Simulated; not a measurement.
# Geometry relaxation of CoSi2

- system: CoSi2 (I4/mmm, 6 atoms in the cell)
- method: DFT PBEsol, scalar-relativistic, plane waves, PAW, no spin polarisation

The structure derives from an entry of the Crystallography Open Database. It belongs to a series of runs on one base structure; here: uniaxial strain along c, a, b and atoms relaxed: +3.0 %. Figures and captions count atoms from 1; the log counts them from 0 in places.

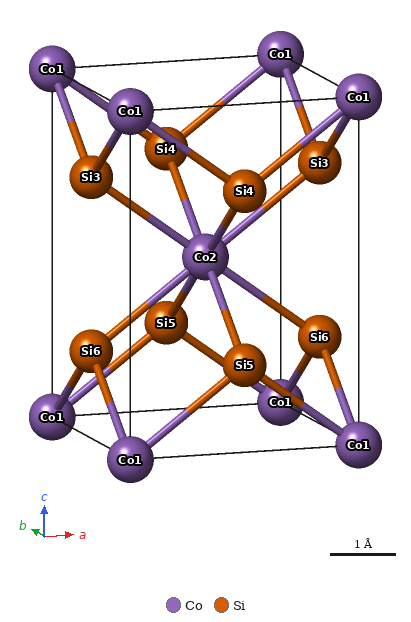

Fig. 1: The starting structure (ball-and-stick view of the cell of the calculation, seen slightly off an axis; atoms are numbered from 1 in the order of the input).

Key numbers:

```csv
quantity,value
outcome,converged
space group (tolerance 0.01 Å),I4/mmm (139)
electrons treated,50
free energy,−12675.4229 eV
Fermi energy,13.054 eV
gap on the k-point mesh,none (metallic)
pressure,−1.33 GPa
final volume,75.52 Å³
largest force (length of the vector) at the end,under 0.001 eV/Å
final cell,"a = 3.715 Å, b = 3.715 Å, c = 5.472 Å, α = 90.00°, β = 90.00°, γ = 90.00°"
hardware,"1 thread of AMD EPYC (Zen 3), 64 GiB of memory available, shared host"
wall time,2.3 min
peak memory,0.51 GiB
```

Notes:

The run has no spin polarisation, so a magnetic state may lie lower.

The input:
```yaml
crystal:
  lattice:
    - [2.6363320614, 2.6363320614, 0.0]
    - [-2.6363320614, 2.6363320614, 0.0]
    - [0.0, 0.0, 5.4718831702]
  atoms:
    - { symbol: Co, position: [0.0, 0.0, 0.0] }
    - { symbol: Co, position: [0.5, 0.5, 0.5] }
    - { symbol: Si, position: [0.0, 0.5, 0.75] }
    - { symbol: Si, position: [0.5, 0.0, 0.75] }
    - { symbol: Si, position: [0.5, 0.0, 0.25] }
    - { symbol: Si, position: [0.0, 0.5, 0.25] }
basis:
  ecutwfc: 420
kpoints:
  mp_grid: { grid: [10, 10, 8] }
hamiltonian:
  xc: pbesol
scf:
  occupations: { method: gaussian, width: 0.1 }
output:
  forces: true
  stress: true
  eigenvalues: true
relax:
  adjacent_minimum: "off"
  f_tol: 0.008
  max_steps: 40
  cell: { stress_tol: 0.015, fix: [c, angles] }
```

Launched with:
```bash
dft run input.yaml --threads 1 --pin off --max-ram 2560MiB --backend cpu --events-out ev --progress --plain --runs-dir out
```

Log:
```
Engine: dft, x86_64-unknown-linux-gnu
Pseudopotentials: kind: paw
Pseudopotential: Co, paw, valence charge 17, recommended cutoff 420 eV (normal), Co.paw
Pseudopotential: Si, paw, valence charge 4, recommended cutoff 420 eV (normal), Si.paw
Functional definition: PBEsol
  exchange = pbesol_x
  correlation = pbesol_c
Crystal: 6 atoms, lattice volume = 76.062 Å³
Basis set: ecut = 420 eV, 1483 PW (Γ), exchange–correlation on 50×50×80 points (8 copies of the dense FFT grid, shifted against one another)
Bands: 31, of which v1, the nominal top of the filled ones, is band 25 counted from 1 (24 counted from 0)
Symmetry: 32 space group operations
Space group: I4/mmm (ITA 139), of the structure as read, at distance tolerance 4.2e-5 Å
k-points: 105 of 800
Non-local potential: Co, projectors of the file, l = 0: 3, l = 1: 2, l = 2: 3, l = 3: 1
Non-local potential: Si, projectors of the file, l = 0: 2, l = 1: 2, l = 2: 2
PAW form: soft (Blöchl's): semilocal exchange-correlation on the pseudo side does not see the compensation charge
PAW frozen core: Co, regenerated for the run's functional, and the local potential with it (the file was generated under x = pbe(κ = 0.804, μ = 0.2195149727645171), c = pbe(β = 0.06672455060314922))
PAW frozen core: Si, regenerated for the run's functional, and the local potential with it (the file was generated under x = pbe(κ = 0.804, μ = 0.2195149727645171), c = pbe(β = 0.06672455060314922))
PAW one-centre angular grid: Co, 590 points (default); XC on 64 Gauss nodes
PAW one-centre angular grid: Si, 110 points (default); XC on 64 Gauss nodes
Initial density: superposition of atomic densities (neutral atoms: chi_scale 0, normalization atom), corrected by the library's trained network
Initial wavefunctions: pseudopotential atomic-orbital guess
Functional: x = pbesol(κ = 0.804, μ = 0.12345679012345678), c = pbesol(β = 0.046)
SCF iter   1: F=—  HF=-12675.436350 eV  |F-HF|=—  |Δ(HF+E_count)|=         —  Δρ=1.73e-2  dr2=1.58e-1  ethr=1.77e-3  ⟨swp⟩=6.2  Hψ=14375  notcnv=0  defer=4
preconditioner: auto → Kerker (q_TF=auto, 2.544 Å⁻¹)  [metal: Δε(μ)=0.009 eV  Ē_g=7.105 eV  σ=0.100 eV  W_gap=0.05  n_scr=20 (ndim 8)  ℏωp=24.8 eV  f_vac=0.003  D(μ)=1.87/eV (n_scr^D=14)]
SCF iter   2: F=—  HF=-12675.421616 eV  |F-HF|=—  |Δ(HF+E_count)|=   1.47e-2  Δρ=5.06e-3  dr2=1.90e-2  ethr=3.15e-4  ⟨swp⟩=2.0  Hψ=4545  notcnv=0  defer=108
SCF iter   3: F=—  HF=-12675.420263 eV  |F-HF|=—  |Δ(HF+E_count)|=   1.35e-3  Δρ=1.13e-3  dr2=1.75e-3  ethr=3.80e-5  ⟨swp⟩=1.4  Hψ=3318  notcnv=0  defer=108
SCF iter   4: F=—  HF=-12675.420362 eV  |F-HF|=—  |Δ(HF+E_count)|=   9.91e-5  Δρ=4.18e-4  dr2=2.04e-4  ethr=3.50e-6  ⟨swp⟩=2.0  Hψ=4407  notcnv=0  defer=108
SCF iter   5: F=—  HF=-12675.420383 eV  |F-HF|=—  |Δ(HF+E_count)|=   2.04e-5  Δρ=9.27e-5  dr2=7.44e-6  ethr=4.09e-7  ⟨swp⟩=2.3  Hψ=4520  notcnv=0  defer=108
SCF iter   6: F=—  HF=-12675.420351 eV  |F-HF|=—  |Δ(HF+E_count)|=   3.20e-5  Δρ=1.53e-4  dr2=9.92e-6  ethr=1.49e-8  ⟨swp⟩=2.0  Hψ=5744  notcnv=0  defer=108
SCF iter   7: F=-12675.420350 eV  HF=-12675.420350 eV  |F-HF|=8.62e-8  |Δ(HF+E_count)|=   9.88e-7  Δρ=1.28e-5  dr2=6.02e-8  ethr=2.00e-10  ⟨swp⟩=8.5  Hψ=16338  notcnv=0
SCF 1 converged in 7 iterations: F = -12675.420350 eV  dr2 = 6.02e-8
  greatest PAW one-centre occupation: 1.000 electrons in one spin orbital (limit 2), on the Co atom at site 1 (counted from 0), in its partial waves of l = 1
relax step   1: F+E_penalty+E_count = -12675.42034973 eV  Δ(F+E_penalty+E_count) = +0.000e0 eV  max|allowed force component| = 3.007e-17 eV/Å  Δτ_max = 0.0000 Å  P = -2.679 GPa  Ω = 76.062 Å³  fix = [c, alpha, beta, gamma]  reactions: c -5.062 GPa  (7 SCF iters, dr2 threshold 1.00e-7 eV, accepted)
Crystal: 6 atoms, lattice volume = 75.750 Å³
Initial density: handed on by an earlier stage of this run
Initial wavefunctions: those handed on with the density
iter 1 solved again at ethr=1.64e-7 eV; its pass at ethr=3.10e-3 eV (dr2=8.18e-5 eV) is discarded
SCF iter   1: F=—  HF=-12675.422639 eV  |F-HF|=—  |Δ(HF+E_count)|=         —  Δρ=4.27e-4  dr2=9.71e-5  ethr=1.64e-7  ⟨swp⟩=3.2  Hψ=17895  notcnv=0
preconditioner: auto → Kerker (q_TF=auto, 2.546 Å⁻¹)  [metal: Δε(μ)=0.021 eV  Ē_g=7.149 eV  σ=0.100 eV  W_gap=0.12  n_scr=20 (ndim 8)  ℏωp=24.9 eV  f_vac=0.000  D(μ)=1.75/eV (n_scr^D=14)]
SCF iter   2: F=—  HF=-12675.422588 eV  |F-HF|=—  |Δ(HF+E_count)|=   5.13e-5  Δρ=2.10e-4  dr2=3.90e-5  ethr=1.64e-7  ⟨swp⟩=1.9  Hψ=4021  notcnv=0
SCF iter   3: F=—  HF=-12675.422580 eV  |F-HF|=—  |Δ(HF+E_count)|=   7.87e-6  Δρ=9.86e-5  dr2=1.23e-5  ethr=7.80e-8  ⟨swp⟩=1.0  Hψ=3255  notcnv=0
SCF iter   4: F=—  HF=-12675.422577 eV  |F-HF|=—  |Δ(HF+E_count)|=   2.57e-6  Δρ=2.99e-5  dr2=8.60e-7  ethr=2.45e-8  ⟨swp⟩=2.2  Hψ=5061  notcnv=0
iter 5 did not close the SCF: its close was put off for the readings that it lacked (scf_convergence_deferred on its scf_iter line)
SCF iter   5: F=-12675.422577 eV  HF=-12675.422577 eV  |F-HF|=9.44e-8  |Δ(HF+E_count)|=   6.23e-8  Δρ=2.14e-5  dr2=2.87e-7  ethr=1.72e-9  ⟨swp⟩=2.2  Hψ=4755  notcnv=0
SCF iter   6: F=-12675.422577 eV  HF=-12675.422577 eV  |F-HF|=4.65e-9  |Δ(HF+E_count)|=   1.33e-8  Δρ=5.29e-6  dr2=1.89e-8  ethr=5.74e-10  ⟨swp⟩=2.8  Hψ=9971  notcnv=0
SCF 2 converged in 6 iterations: F = -12675.422577 eV  dr2 = 1.89e-8
relax step   2: F+E_penalty+E_count = -12675.42257727 eV  Δ(F+E_penalty+E_count) = -2.228e-3 eV  max|allowed force component| = 4.626e-18 eV/Å  Δτ_max = 0.0000 Å  P = -1.909 GPa  Ω = 75.750 Å³  energy of the carried Pulay correction = +1.573e-4 eV  fix = [c, alpha, beta, gamma]  reactions: c -4.456 GPa  (6 SCF iters, dr2 threshold 6.00e-7 eV, accepted)
Crystal: 6 atoms, lattice volume = 75.518 Å³
Basis set: ecut = 420 eV, 1475 PW (Γ), exchange–correlation on 50×50×80 points (8 copies of the dense FFT grid, shifted against one another)
iter 1 solved again at ethr=9.16e-8 eV; its pass at ethr=3.10e-3 eV (dr2=4.58e-5 eV) is discarded
SCF iter   1: F=—  HF=-12675.423196 eV  |F-HF|=—  |Δ(HF+E_count)|=         —  Δρ=3.16e-4  dr2=5.38e-5  ethr=9.16e-8  ⟨swp⟩=3.1  Hψ=17764  notcnv=0
preconditioner: auto → Kerker (q_TF=auto, 2.547 Å⁻¹)  [metal: Δε(μ)=0.023 eV  Ē_g=7.169 eV  σ=0.100 eV  W_gap=0.13  n_scr=20 (ndim 8)  ℏωp=24.9 eV  f_vac=0.000  D(μ)=1.76/eV (n_scr^D=14)]
SCF iter   2: F=—  HF=-12675.423153 eV  |F-HF|=—  |Δ(HF+E_count)|=   4.32e-5  Δρ=1.56e-4  dr2=2.15e-5  ethr=9.16e-8  ⟨swp⟩=1.6  Hψ=3788  notcnv=0
SCF iter   3: F=—  HF=-12675.423149 eV  |F-HF|=—  |Δ(HF+E_count)|=   4.24e-6  Δρ=7.26e-5  dr2=6.70e-6  ethr=4.30e-8  ⟨swp⟩=1.0  Hψ=3255  notcnv=0
iter 4 did not close the SCF: its close was put off for the readings that it lacked (scf_convergence_deferred on its scf_iter line)
SCF iter   4: F=-12675.423147 eV  HF=-12675.423148 eV  |F-HF|=3.20e-7  |Δ(HF+E_count)|=   1.32e-6  Δρ=2.23e-5  dr2=4.57e-7  ethr=1.34e-8  ⟨swp⟩=2.2  Hψ=5073  notcnv=0
iter 5 did not close the SCF: its close was put off for the readings that it lacked (scf_convergence_deferred on its scf_iter line)
SCF iter   5: F=-12675.423148 eV  HF=-12675.423148 eV  |F-HF|=5.73e-8  |Δ(HF+E_count)|=   5.04e-8  Δρ=1.63e-5  dr2=1.64e-7  ethr=9.14e-10  ⟨swp⟩=2.2  Hψ=4756  notcnv=0
SCF iter   6: F=-12675.423148 eV  HF=-12675.423148 eV  |F-HF|=3.10e-9  |Δ(HF+E_count)|=   7.24e-9  Δρ=4.10e-6  dr2=1.04e-8  ethr=3.28e-10  ⟨swp⟩=2.2  Hψ=9646  notcnv=0
SCF 3 converged in 6 iterations: F = -12675.423148 eV  dr2 = 1.04e-8
relax step   3: F+E_penalty+E_count = -12675.42314768 eV  Δ(F+E_penalty+E_count) = -5.704e-4 eV  max|allowed force component| = 3.932e-17 eV/Å  Δτ_max = 0.0000 Å  P = -1.326 GPa  Ω = 75.518 Å³  energy of the carried Pulay correction = +2.744e-4 eV  fix = [c, alpha, beta, gamma]  reactions: c -3.997 GPa  (6 SCF iters, dr2 threshold 6.00e-7 eV, accepted)
Initial wavefunctions: pseudopotential atomic-orbital guess (no wavefunctions were taken with the density)
iter 1 solved again at ethr=1.37e-6 eV; its pass at ethr=3.10e-3 eV (dr2=6.87e-4 eV) is discarded
SCF iter   1: F=—  HF=-12675.422922 eV  |F-HF|=—  |Δ(HF+E_count)|=         —  Δρ=2.29e-5  dr2=6.63e-8  ethr=1.37e-6  ⟨swp⟩=3.0  Hψ=21844  notcnv=0
eigensolver tolerance schedule: the retry pair's looser diagonalisation over-reported the residual by 10367.01 of it (diagonalisation noise at an unbounded share of the residual, at the tolerance the schedule requests for it); recorded, not acted on — ethr = c·dr2/N_el stays at c = 1.0e-1
preconditioner: auto → Kerker (q_TF=auto, 2.547 Å⁻¹)  [metal: Δε(μ)=0.023 eV  Ē_g=7.168 eV  σ=0.100 eV  W_gap=0.13  n_scr=20 (ndim 8)  ℏωp=24.9 eV  f_vac=0.000  D(μ)=1.76/eV (n_scr^D=14)]
SCF iter   2: F=—  HF=-12675.422893 eV  |F-HF|=—  |Δ(HF+E_count)|=   2.84e-5  Δρ=2.15e-5  dr2=1.46e-7  ethr=1.33e-10  ⟨swp⟩=2.8  Hψ=6717  notcnv=0
SCF iter   3: F=—  HF=-12675.422893 eV  |F-HF|=—  |Δ(HF+E_count)|=   2.97e-8  Δρ=1.71e-6  dr2=2.03e-9  ethr=1.33e-10  ⟨swp⟩=2.2  Hψ=4653  notcnv=0
SCF iter   4: F=—  HF=-12675.422893 eV  |F-HF|=—  |Δ(HF+E_count)|=   1.79e-9  Δρ=1.02e-6  dr2=7.43e-10  ethr=4.06e-12  ⟨swp⟩=2.0  Hψ=5672  notcnv=0
SCF iter   5: F=—  HF=-12675.422893 eV  |F-HF|=—  |Δ(HF+E_count)|=  5.09e-10  Δρ=5.70e-7  dr2=2.29e-10  ethr=1.49e-12  ⟨swp⟩=2.8  Hψ=5292  notcnv=0
SCF iter   6: F=—  HF=-12675.422893 eV  |F-HF|=—  |Δ(HF+E_count)|=  5.09e-11  Δρ=1.70e-7  dr2=2.66e-11  ethr=1.00e-12  ⟨swp⟩=1.0  Hψ=3255  notcnv=0
SCF iter   7: F=—  HF=-12675.422893 eV  |F-HF|=—  |Δ(HF+E_count)|=  5.46e-12  Δρ=9.51e-8  dr2=5.61e-12  ethr=1.00e-12  ⟨swp⟩=1.0  Hψ=3255  notcnv=0
SCF iter   8: F=-12675.422893 eV  HF=-12675.422893 eV  |F-HF|=1.82e-12  |Δ(HF+E_count)|=    0.00e0  Δρ=2.74e-8  dr2=4.53e-13  ethr=1.00e-12  ⟨swp⟩=4.8  Hψ=11044  notcnv=0
SCF 4 converged in 8 iterations: F = -12675.422893 eV  dr2 = 4.53e-13
relax step   4: F+E_penalty+E_count = -12675.42289316 eV  Δ(F+E_penalty+E_count) = +2.545e-4 eV  max|allowed force component| = 4.626e-18 eV/Å  Δτ_max = 0.0000 Å  P = -1.333 GPa  Ω = 75.518 Å³  fix = [c, alpha, beta, gamma]  reactions: c -4.000 GPa  stress off target by 3.95e-4 GPa on what of the cell is left free  SCF on the basis re-selected at this cell (its energy is not comparable with the rows above)  (8 SCF iters)
```

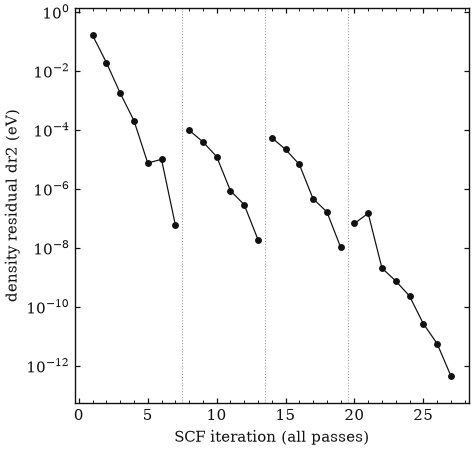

Fig. 2: Convergence of the self-consistent field: density residual dr2 against the SCF iteration. The dotted lines part the SCF passes of the relaxation: geometry steps, rejected trials and re-solves on a re-selected basis. The passes take 7, 6, 6 and 8 iterations.

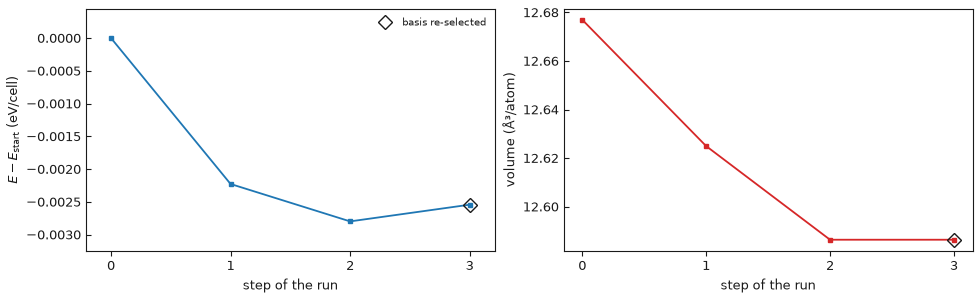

Fig. 3: Progress of the relaxation, step by step (the first geometry is step 0 here and step 1 in the log). The energy falls by 2.8 meV per cell of the calculation in 2 geometry steps. All forces vanish by symmetry, so only the cell relaxes. Pressure: −2.68 GPa at the start and −1.33 GPa at the end. The atoms keep their places relative to the cell (all moves are under 0.005 Å). A last SCF at the same geometry on a re-selected plane-wave basis shifts the energy by +0.3 meV per cell of the calculation.

```
basis re-selected at this cell: Δ(F+E_penalty+E_count) = +2.545e-4 eV, ΔP = -0.007 GPa vs the last step (what re-selecting the basis moved, of the pressure what is left beyond the Pulay correction that the steps carried, after the strain that the cell walked since its last selection, with what the two solves' SCF thresholds leave and, on support functions, any second-order correction that the steps lacked; it is no measure of the basis error at this ecutwfc). This SCF's stress stands 3.95e-4 GPa from its target on what of the cell is left free (relax.cell.stress_tol is 1.50e-2 GPa) and its largest allowed force component is 4.63e-18 eV/Å (relax.f_tol is 8.00e-3 eV/Å): within both
SCF converged after 8 iterations
Free energy (F): -12675.422893 eV
Harris-Foulkes:  -12675.422893 eV  (|F-HF|=1.82e-12)
Internal energy: -12675.414093 eV  (E = F + TS)
E sigma→0 (E₀):  -12675.418493 eV
Entropy (-TS):   -0.008800 eV (-1.467 meV/atom)
Fermi energy:    13.054019 eV
--- Per-component energies (eV) ---
  E_band       = -559.003936
  E_kinetic    = 1098.135223
  E_local      = -8154.458397  (includes V_loc(G=0)·N_el)
  E_nonlocal   = 1007.427726
  E_hartree    = 3545.975194
  E_xc         = -545.220124
  E_vxc        = -611.196537  (∫ρ·V_xc dr)
  E_paw        = -4963.534458  (= ΣΔE_a)
  E_vpaw       = -990.862405  (= ΣTr[D̂ρ^β])
  E_aug_tail   = 0.000145  (compensation charges beyond the density's cutoff)
  E_ewald      = -4664.242484
  E_core_change = 0.503081  (= ΣΔE_core)
  E_smearing   = -0.008800  (= −TS)
  E_closure    = -0.000000  (closes the sum)
  Σ components = -12675.422893   (vs F -12675.422893, Δ=0.00e0)
--- Forces (eV/Å), atoms counted from 1 ---
  atom   1  Co    -0.00000000     0.00000000     0.00000000
  atom   2  Co     0.00000000     0.00000000     0.00000000
  atom   3  Si     0.00000000    -0.00000000     0.00000000
  atom   4  Si    -0.00000000    -0.00000000     0.00000000
  atom   5  Si     0.00000000    -0.00000000     0.00000000
  atom   6  Si    -0.00000000    -0.00000000     0.00000000
  max |Σ_I F_I| component: 1.39e-17 eV/Å
--- Stress (GPa, compression-positive) ---
        0.000395       0.000000       0.000000
       -0.000000       0.000395       0.000000
        0.000000       0.000000      -3.999851
  P = ⅓ Tr σ = -1.3330 GPa (-13.330 kbar)
--- Band table (eV; the first three rows and the last of 105) ---
  k-point 0: bands = ["-81.4216", "-81.4216", "-44.9168", "-44.9142", "-44.8639", "-44.8639", "-44.8631", "-44.8631", "-0.2141", "3.5511", "5.7187", "6.9118", "8.8332", "8.8332", "9.0258", "9.5101", "9.5101", "10.9662", "10.9986", "11.0054", "11.0054", "11.1944", "11.7289", "14.0157", "14.9279", "16.0762", "16.1501", "16.3904", "16.3904", "16.6205", "16.6205"]
  k-point 1: bands = ["-81.4216", "-81.4216", "-44.9167", "-44.9143", "-44.8639", "-44.8639", "-44.8631", "-44.8631", "-0.1385", "3.1268", "6.2385", "6.9687", "8.8428", "8.8428", "8.9006", "9.4415", "9.4415", "10.9135", "11.0460", "11.1549", "11.1549", "11.2135", "11.7071", "14.1137", "14.9168", "15.4099", "15.4099", "15.8146", "16.0819", "17.0847", "17.3824"]
  k-point 2: bands = ["-81.4217", "-81.4216", "-44.9164", "-44.9146", "-44.8638", "-44.8638", "-44.8632", "-44.8632", "0.0873", "2.3630", "7.1367", "7.2713", "8.5800", "8.8734", "8.8734", "9.2937", "9.2937", "10.6478", "11.2684", "11.2951", "11.5441", "11.5441", "11.6460", "14.3341", "14.4271", "14.4271", "14.8041", "14.8819", "16.1048", "16.8105", "17.5387"]
  k-point 104: bands = ["-81.4216", "-81.4216", "-44.9151", "-44.9151", "-44.8651", "-44.8651", "-44.8651", "-44.8651", "5.0038", "5.0038", "5.0038", "5.0038", "6.7792", "6.7792", "6.9287", "6.9287", "10.6220", "10.6220", "10.6220", "10.6220", "11.1782", "11.1782", "11.6380", "11.6380", "12.2895", "12.2895", "16.5989", "16.5989", "16.5989", "16.5989", "18.5326"]
--- Relaxed structure (3 steps of the walk, 3 accepted, 1 SCFs on fresh bases) ---
  F+E_penalty+E_count = -12675.42289316 eV   max|allowed force component| = 4.626e-18 eV/Å   (the final SCF, on the basis selected at the relaxed cell)
  cell:  # Å, volume = 75.5183 Å³
    - [2.6268953862103492, 2.6268953862103492, 0.0]
    - [-2.6268953862103492, 2.6268953862103492, 0.0]
    - [0.0, 0.0, 5.4718831702]
  atoms:
    - { symbol: Co, position: [-2.1996870382773607e-37, 1.599231927828677e-36, -6.874382741058838e-37] }
    - { symbol: Co, position: [0.5, 0.5, 0.5] }
    - { symbol: Si, position: [0.0, 0.5, 0.7499999999999999] }
    - { symbol: Si, position: [0.5, 0.0, 0.7499999999999999] }
    - { symbol: Si, position: [0.5, 0.0, 0.25] }
    - { symbol: Si, position: [0.0, 0.5, 0.25] }
```

Trajectory as extended XYZ (Å, eV, eV/Å), 4 frames, from step=1 to step=4:
```
6
Lattice="2.6363 2.6363 0.0000 -2.6363 2.6363 0.0000 0.0000 0.0000 5.4719" Properties=species:S:1:pos:R:3:forces:R:3 step=1 energy=-12675.42035 pressure_GPa=-2.68
Co    0.0000    0.0000    0.0000    0.0000   0.0000   0.0000
Co    0.0000    2.6363    2.7359    0.0000   0.0000   0.0000
Si   -1.3182    1.3182    4.1039    0.0000   0.0000   0.0000
Si    1.3182    1.3182    4.1039    0.0000   0.0000   0.0000
Si    1.3182    1.3182    1.3680    0.0000   0.0000   0.0000
Si   -1.3182    1.3182    1.3680    0.0000   0.0000   0.0000
6
Lattice="2.6309 2.6309 0.0000 -2.6309 2.6309 0.0000 0.0000 0.0000 5.4719" Properties=species:S:1:pos:R:3:forces:R:3 step=2 energy=-12675.42258 pressure_GPa=-1.91
Co    0.0000    0.0000    0.0000    0.0000   0.0000   0.0000
Co    0.0000    2.6309    2.7359    0.0000   0.0000   0.0000
Si   -1.3155    1.3155    4.1039    0.0000   0.0000   0.0000
Si    1.3155    1.3155    4.1039    0.0000   0.0000   0.0000
Si    1.3155    1.3155    1.3680    0.0000   0.0000   0.0000
Si   -1.3155    1.3155    1.3680    0.0000   0.0000   0.0000
6
Lattice="2.6269 2.6269 0.0000 -2.6269 2.6269 0.0000 0.0000 0.0000 5.4719" Properties=species:S:1:pos:R:3:forces:R:3 step=3 energy=-12675.42315 pressure_GPa=-1.33
Co    0.0000    0.0000    0.0000    0.0000   0.0000   0.0000
Co    0.0000    2.6269    2.7359    0.0000   0.0000   0.0000
Si   -1.3134    1.3134    4.1039    0.0000   0.0000   0.0000
Si    1.3134    1.3134    4.1039    0.0000   0.0000   0.0000
Si    1.3134    1.3134    1.3680    0.0000   0.0000   0.0000
Si   -1.3134    1.3134    1.3680    0.0000   0.0000   0.0000
6
Lattice="2.6269 2.6269 0.0000 -2.6269 2.6269 0.0000 0.0000 0.0000 5.4719" Properties=species:S:1:pos:R:3:forces:R:3 step=4 energy=-12675.42289 pressure_GPa=-1.33
Co    0.0000    0.0000    0.0000    0.0000   0.0000   0.0000
Co    0.0000    2.6269    2.7359    0.0000   0.0000   0.0000
Si   -1.3134    1.3134    4.1039    0.0000   0.0000   0.0000
Si    1.3134    1.3134    4.1039    0.0000   0.0000   0.0000
Si    1.3134    1.3134    1.3680    0.0000   0.0000   0.0000
Si   -1.3134    1.3134    1.3680    0.0000   0.0000   0.0000
```

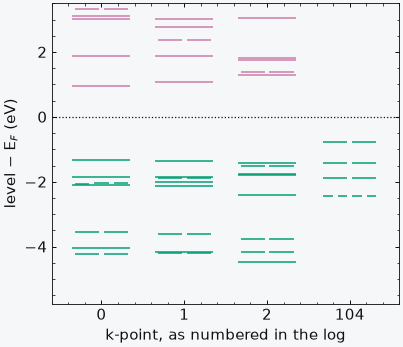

Fig. 4: Kohn–Sham levels near the Fermi level (dotted) at the few k-points that the log prints; levels within 0.02 eV of each other stand side by side. The system is metallic on the full mesh.
